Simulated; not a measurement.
# TaN: one change and its effect

System: TaN (slab, 14 atoms in the cell).
Method of run A: DFT PBE, scalar-relativistic, plane waves, PAW, no spin polarisation.

The structure derives from an entry of the Crystallography Open Database. Text and figures count atoms from 1; the logs count them from 0 in places.

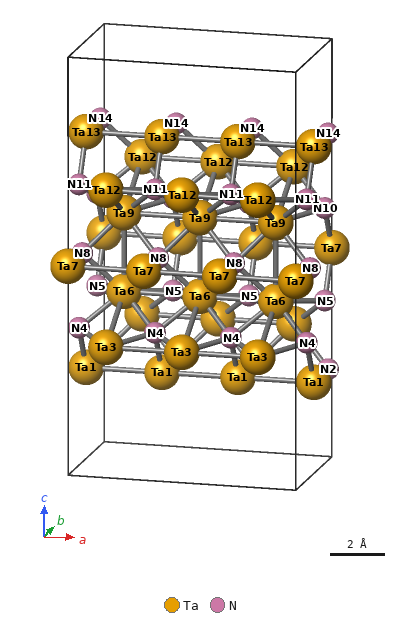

Figure 1. The structure (ball-and-stick view of the 3 × 1 repeat of the cell, with the vacuum cut short, seen slightly off an axis; atoms are numbered from 1 in the order of the input). An atom can appear more than once, as a periodic image.

Input file, run A:
```yaml
crystal:
  lattice:
    - [2.9226469588, 0.0, 0.0]
    - [0.0, 5.2258908357, 0.0]
    - [0.0, 0.0, 24.0515084423]
  atoms:
    - { symbol: Ta, position: [0.0, 0.5, 0.3118307535] }
    - { symbol: "N", position: [0.0, 0.8924947651, 0.3118307535] }
    - { symbol: Ta, position: [0.5, 0.0, 0.3745538357] }
    - { symbol: "N", position: [0.0, 0.3037526175, 0.3856861977] }
    - { symbol: "N", position: [0.0, 0.8037526175, 0.4261445558] }
    - { symbol: Ta, position: [0.5, 0.5, 0.4372769178] }
    - { symbol: Ta, position: [0.0, 0.0, 0.5] }
    - { symbol: "N", position: [0.0, 0.3924947651, 0.5] }
    - { symbol: Ta, position: [0.5, 0.5, 0.5627230822] }
    - { symbol: "N", position: [0.0, 0.8037526175, 0.5738554442] }
    - { symbol: "N", position: [0.0, 0.3037526175, 0.6143138023] }
    - { symbol: Ta, position: [0.5, 0.0, 0.6254461643] }
    - { symbol: Ta, position: [0.0, 0.5, 0.6881692465] }
    - { symbol: "N", position: [0.0, 0.8924947651, 0.6881692465] }
basis:
  ecutwfc: 420
kpoints:
  mp_grid: { grid: [18, 10, 1] }
hamiltonian:
  xc: pbe
scf:
  occupations: { method: gaussian, width: 0.1 }
output:
  forces: true
  stress: true
  eigenvalues: true
efield:
  axis: 3
  dipole_correction: true
  ramp_width: 0.04
```

Command:
```bash
dft run input.yaml --threads 1 --pin off --max-ram 2560MiB --backend cpu --events-out ev --progress --plain --runs-dir out
```

Hardware: 1 thread of Intel Xeon (Sapphire Rapids), 192 GiB of memory available, shared host.

Output, shortened to warnings, some set-up lines, iterations and results (run A):
```
Basis set: ecut = 420 eV, 7089 PW (Γ), exchange–correlation on 40×72×324 points (8 copies of the dense FFT grid, shifted against one another)
Symmetry: 2 space group operations
k-points: 60 of 180 (time reversal used)
Initial density: superposition of atomic densities (neutral atoms: chi_scale 0, normalization atom), corrected by the library's trained network
[...]
SCF iter   1: F=—  HF=-72223.396010 eV  |F-HF|=—  |Δ(HF+E_count)|=         —  Δρ=8.86e-3  dr2=1.75e0  ethr=1.77e-3  p=0.000 e·Å  D=3.39e-13 V/Å  ΔV_dip=-0.00 eV  …
SCF iter   2: F=—  HF=-72223.296182 eV  |F-HF|=—  |Δ(HF+E_count)|=   9.98e-2  Δρ=5.01e-3  dr2=1.29e-1  ethr=1.39e-3  p=-0.000 e·Å  D=-1.47e-5 V/Å  ΔV_dip=0.00 eV  …
SCF iter   3: F=—  HF=-72223.296905 eV  |F-HF|=—  |Δ(HF+E_count)|=   7.23e-4  Δρ=4.34e-3  dr2=1.20e-1  ethr=1.02e-4  p=-0.000 e·Å  D=-4.24e-6 V/Å  ΔV_dip=0.00 eV  …
SCF iter   4: F=—  HF=-72223.277032 eV  |F-HF|=—  |Δ(HF+E_count)|=   1.99e-2  Δρ=1.22e-3  dr2=8.53e-3  ethr=9.50e-5  p=-0.000 e·Å  D=-3.83e-6 V/Å  ΔV_dip=0.00 eV  …
SCF iter   5: F=—  HF=-72223.276018 eV  |F-HF|=—  |Δ(HF+E_count)|=   1.01e-3  Δρ=3.04e-4  dr2=5.71e-4  ethr=6.77e-6  p=-0.000 e·Å  D=-1.41e-6 V/Å  ΔV_dip=0.00 eV  …
SCF iter   6: F=—  HF=-72223.276189 eV  |F-HF|=—  |Δ(HF+E_count)|=   1.71e-4  Δρ=1.36e-4  dr2=7.72e-5  ethr=4.53e-7  p=-0.000 e·Å  D=-9.70e-8 V/Å  ΔV_dip=0.00 eV  …
SCF iter   7: F=—  HF=-72223.276531 eV  |F-HF|=—  |Δ(HF+E_count)|=   3.42e-4  Δρ=7.25e-5  dr2=2.59e-5  ethr=6.13e-8  p=0.000 e·Å  D=3.28e-7 V/Å  ΔV_dip=-0.00 eV  …
SCF iter   8: F=—  HF=-72223.276543 eV  |F-HF|=—  |Δ(HF+E_count)|=   1.23e-5  Δρ=2.86e-5  dr2=3.21e-6  ethr=2.05e-8  p=0.000 e·Å  D=3.49e-7 V/Å  ΔV_dip=-0.00 eV  …
SCF iter   9: F=—  HF=-72223.276549 eV  |F-HF|=—  |Δ(HF+E_count)|=   6.57e-6  Δρ=1.02e-5  dr2=6.05e-7  ethr=2.55e-9  p=0.000 e·Å  D=1.62e-7 V/Å  ΔV_dip=-0.00 eV  …
SCF iter  10: F=-72223.276550 eV  HF=-72223.276550 eV  |F-HF|=2.35e-8  |Δ(HF+E_count)|=   4.24e-7  Δρ=4.12e-6  dr2=8.47e-8  ethr=7.94e-11  p=0.000 e·Å  D=6.52e-8 V/Å  …
SCF 1 converged in 10 iterations: F = -72223.276550 eV  dr2 = 8.47e-8
SCF converged after 10 iterations
Free energy (F): -72223.276550 eV
Harris-Foulkes:  -72223.276550 eV  (|F-HF|=2.35e-8)
Internal energy: -72223.241423 eV  (E = F + TS)
E sigma→0 (E₀):  -72223.258987 eV
Entropy (-TS):   -0.035126 eV (-2.509 meV/atom)
Fermi energy:    6.043731 eV
Dipole field:    D = -0.000003 V/Å  (p = -0.000006 e·Å, saw-weighted, corrected)
Work function:   Φ+ = 3.9788 eV   Φ− = 3.9787 eV
Levels:          The Fermi level and band energies are counted from a zero that moves with the ramp; work functions are not
--- Per-component energies (eV) ---
  E_band       = -2134.752206
  E_kinetic    = 3465.128734
  E_local      = -124474.055104  (includes V_loc(G=0)·N_el)
  E_nonlocal   = 419.045241
  E_hartree    = 60668.550536
  E_xc         = -1946.230446
  E_vxc        = -1958.326857  (∫ρ·V_xc dr)
  E_paw        = -59665.992591  (= ΣΔE_a)
  E_vpaw       = -923.622973  (= ΣTr[D̂ρ^β])
  E_aug_tail   = 0.001824  (compensation charges beyond the density's cutoff)
  E_efield     = 0.000000  (sawtooth field / dipole correction)
  E_vefield    = 0.000000  (∫n·V_field dr)
  E_ewald      = 49310.310383
  E_smearing   = -0.035126  (= −TS)
  E_closure    = 0.000000  (closes the sum)
  Σ components = -72223.276550   (vs F -72223.276550, Δ=0.00e0)
--- Forces (eV/Å), atoms counted from 1 ---
  atom   1  Ta     0.00000000     2.03841981     0.47397131
  atom   2  N     -0.00000000    -1.42756000     1.44002213
  atom   3  Ta    -0.00000000    -1.29416699    -2.03130523
  atom   4  N      0.00000000     0.57754349    -0.50337856
  atom   5  N     -0.00000000    -0.04360887     0.52523861
  atom   6  Ta     0.00000000     0.27173030     0.21117622
  atom   7  Ta    -0.00000000    -0.16058174     0.00000048
  atom   8  N     -0.00000000    -0.08423857     0.00000091
  atom   9  Ta     0.00000000     0.27173011    -0.21117573
  atom  10  N     -0.00000000    -0.04360941    -0.52523824
  atom  11  N      0.00000000     0.57754347     0.50337843
  atom  12  Ta    -0.00000000    -1.29416629     2.03130463
  atom  13  Ta     0.00000000     2.03841957    -0.47397207
  atom  14  N     -0.00000000    -1.42756028    -1.44002268
  max |Σ_I F_I| component: 1.05e-4 eV/Å
--- Stress (GPa, compression-positive) ---
       -1.502299      -0.000000      -0.000000
       -0.000000      -6.934602      -0.000000
       -0.000000      -0.000000      -2.095822
  P = ⅓ Tr σ = -3.5109 GPa (-35.109 kbar)
```

Run B used a changed input.

The two runs side by side:

| quantity | run A | run B |
| --- | --- | --- |
| outcome | converged | converged |
| free energy per atom (eV) | −5158.8055 | −5158.7996 |
| energy per atom, smearing taken to zero (eV) | −5158.8042 | −5158.7983 |
| gap on the mesh (eV) | 0.00 | 0.00 |
| work function (eV) | 3.98 | 4.05 |
| largest force (eV/Å) | 2.409 | 2.233 |
| SCF iterations | 10 | 11 |
| irreducible k-points | 60 | 8 |
| plane waves at Γ | 7089 | 7089 |
| wall time (shared host) | 3 min | 20 s |

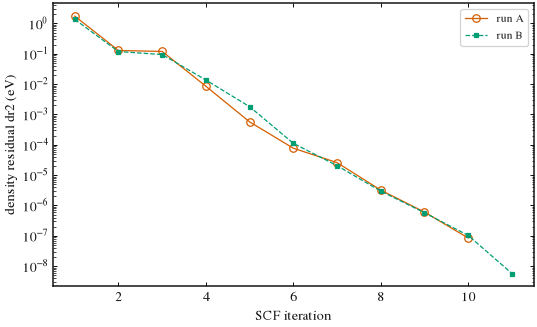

Figure 2. Convergence of the two runs: density residual dr2 against the SCF iteration. Run A takes 10 iterations in all, and run B takes 11.

What was changed in the input?

The change (lines with − go, lines with + come):
```diff
-  mp_grid: { grid: [18, 10, 1] }
+  mp_grid: { grid: [6, 3, 1] }
```

The free energy of run B is 5.9 meV per atom higher, which measures how much it depends on this numerical setting. The largest force goes from 2.409 to 2.233 eV/Å. The work function goes from 3.98 to 4.05 eV. The SCF takes 11 iterations against 10. The irreducible k-points go from 60 to 8. On the same kind of shared host run B took about 0.12 times as long.

Output, shortened to warnings, some set-up lines, iterations and results (run B):
```
Basis set: ecut = 420 eV, 7089 PW (Γ), exchange–correlation on 40×72×324 points (8 copies of the dense FFT grid, shifted against one another)
Symmetry: 2 space group operations
k-points: 8 of 18 (time reversal used)
Initial density: superposition of atomic densities (neutral atoms: chi_scale 0, normalization atom), corrected by the library's trained network
[...]
SCF iter   1: F=—  HF=-72223.283587 eV  |F-HF|=—  |Δ(HF+E_count)|=         —  Δρ=8.69e-3  dr2=1.37e0  ethr=1.77e-3  p=0.000 e·Å  D=3.39e-13 V/Å  ΔV_dip=-0.00 eV  …
SCF iter   2: F=—  HF=-72223.211602 eV  |F-HF|=—  |Δ(HF+E_count)|=   7.20e-2  Δρ=4.65e-3  dr2=1.19e-1  ethr=1.09e-3  p=-0.000 e·Å  D=-5.78e-5 V/Å  ΔV_dip=0.00 eV  …
SCF iter   3: F=—  HF=-72223.207907 eV  |F-HF|=—  |Δ(HF+E_count)|=   3.70e-3  Δρ=3.63e-3  dr2=9.47e-2  ethr=9.48e-5  p=-0.000 e·Å  D=-2.56e-5 V/Å  ΔV_dip=0.00 eV  …
SCF iter   4: F=—  HF=-72223.194790 eV  |F-HF|=—  |Δ(HF+E_count)|=   1.31e-2  Δρ=9.58e-4  dr2=1.37e-2  ethr=7.52e-5  p=-0.000 e·Å  D=-2.07e-5 V/Å  ΔV_dip=0.00 eV  …
SCF iter   5: F=—  HF=-72223.193417 eV  |F-HF|=—  |Δ(HF+E_count)|=   1.37e-3  Δρ=3.75e-4  dr2=1.81e-3  ethr=1.08e-5  p=-0.000 e·Å  D=-1.65e-5 V/Å  ΔV_dip=0.00 eV  …
SCF iter   6: F=—  HF=-72223.193426 eV  |F-HF|=—  |Δ(HF+E_count)|=   8.89e-6  Δρ=1.52e-4  dr2=1.12e-4  ethr=1.43e-6  p=-0.000 e·Å  D=-1.06e-5 V/Å  ΔV_dip=0.00 eV  …
SCF iter   7: F=—  HF=-72223.193483 eV  |F-HF|=—  |Δ(HF+E_count)|=   5.67e-5  Δρ=6.41e-5  dr2=2.06e-5  ethr=8.90e-8  p=-0.000 e·Å  D=-5.33e-6 V/Å  ΔV_dip=0.00 eV  …
SCF iter   8: F=—  HF=-72223.193750 eV  |F-HF|=—  |Δ(HF+E_count)|=   2.67e-4  Δρ=2.31e-5  dr2=2.97e-6  ethr=1.63e-8  p=-0.000 e·Å  D=-2.33e-6 V/Å  ΔV_dip=0.00 eV  …
SCF iter   9: F=—  HF=-72223.193753 eV  |F-HF|=—  |Δ(HF+E_count)|=   3.47e-6  Δρ=9.50e-6  dr2=5.76e-7  ethr=2.36e-9  p=-0.000 e·Å  D=-8.30e-7 V/Å  ΔV_dip=0.00 eV  …
SCF iter  10: F=—  HF=-72223.193754 eV  |F-HF|=—  |Δ(HF+E_count)|=   4.00e-7  Δρ=3.69e-6  dr2=1.03e-7  ethr=4.57e-10  p=-0.000 e·Å  D=-2.79e-7 V/Å  ΔV_dip=0.00 eV  …
SCF iter  11: F=-72223.193754 eV  HF=-72223.193754 eV  |F-HF|=7.61e-9  |Δ(HF+E_count)|=   7.41e-8  Δρ=1.21e-6  dr2=5.72e-9  ethr=7.94e-11  p=-0.000 e·Å  D=-7.68e-8 V/Å  …
SCF 1 converged in 11 iterations: F = -72223.193754 eV  dr2 = 5.72e-9
SCF converged after 11 iterations
Free energy (F): -72223.193754 eV
Harris-Foulkes:  -72223.193754 eV  (|F-HF|=7.61e-9)
Internal energy: -72223.158995 eV  (E = F + TS)
E sigma→0 (E₀):  -72223.176374 eV
Entropy (-TS):   -0.034759 eV (-2.483 meV/atom)
Fermi energy:    6.022526 eV
Dipole field:    D = -0.000004 V/Å  (p = -0.000009 e·Å, saw-weighted, corrected)
Work function:   Φ+ = 4.0482 eV   Φ− = 4.0481 eV
Levels:          The Fermi level and band energies are counted from a zero that moves with the ramp; work functions are not
--- Per-component energies (eV) ---
  E_band       = -2141.288597
  E_kinetic    = 3465.311267
  E_local      = -124467.472288  (includes V_loc(G=0)·N_el)
  E_nonlocal   = 419.003018
  E_hartree    = 60661.933641
  E_xc         = -1946.229049
  E_vxc        = -1958.320286  (∫ρ·V_xc dr)
  E_paw        = -59666.017791  (= ΣΔE_a)
  E_vpaw       = -923.676383  (= ΣTr[D̂ρ^β])
  E_aug_tail   = 0.001824  (compensation charges beyond the density's cutoff)
  E_efield     = 0.000000  (sawtooth field / dipole correction)
  E_vefield    = 0.000000  (∫n·V_field dr)
  E_ewald      = 49310.310383
  E_smearing   = -0.034759  (= −TS)
  E_closure    = -0.000000  (closes the sum)
  Σ components = -72223.193754   (vs F -72223.193754, Δ=0.00e0)
--- Forces (eV/Å), atoms counted from 1 ---
  atom   1  Ta     0.00000000     2.03941858     0.35718386
  atom   2  N     -0.00000000    -1.48818886     1.39228821
  atom   3  Ta    -0.00000000    -1.13902043    -1.92026198
  atom   4  N      0.00000000     0.55572522    -0.44051007
  atom   5  N     -0.00000000    -0.06908124     0.50780410
  atom   6  Ta     0.00000000     0.24379745     0.16831212
  atom   7  Ta    -0.00000000    -0.14997860    -0.00000014
  atom   8  N     -0.00000000    -0.13529441    -0.00000059
  atom   9  Ta     0.00000000     0.24379744    -0.16831094
  atom  10  N     -0.00000000    -0.06908101    -0.50780276
  atom  11  N      0.00000000     0.55572412     0.44051134
  atom  12  Ta    -0.00000000    -1.13901930     1.92026133
  atom  13  Ta     0.00000000     2.03941826    -0.35718428
  atom  14  N     -0.00000000    -1.48818936    -1.39228866
  max |Σ_I F_I| component: 2.79e-5 eV/Å
--- Stress (GPa, compression-positive) ---
       -1.898994      -0.000000      -0.000000
       -0.000000      -6.735678      -0.000000
       -0.000000      -0.000000      -1.804969
  P = ⅓ Tr σ = -3.4799 GPa (-34.799 kbar)
```

For both runs: Spin–orbit coupling is left out, which matters for Ta.
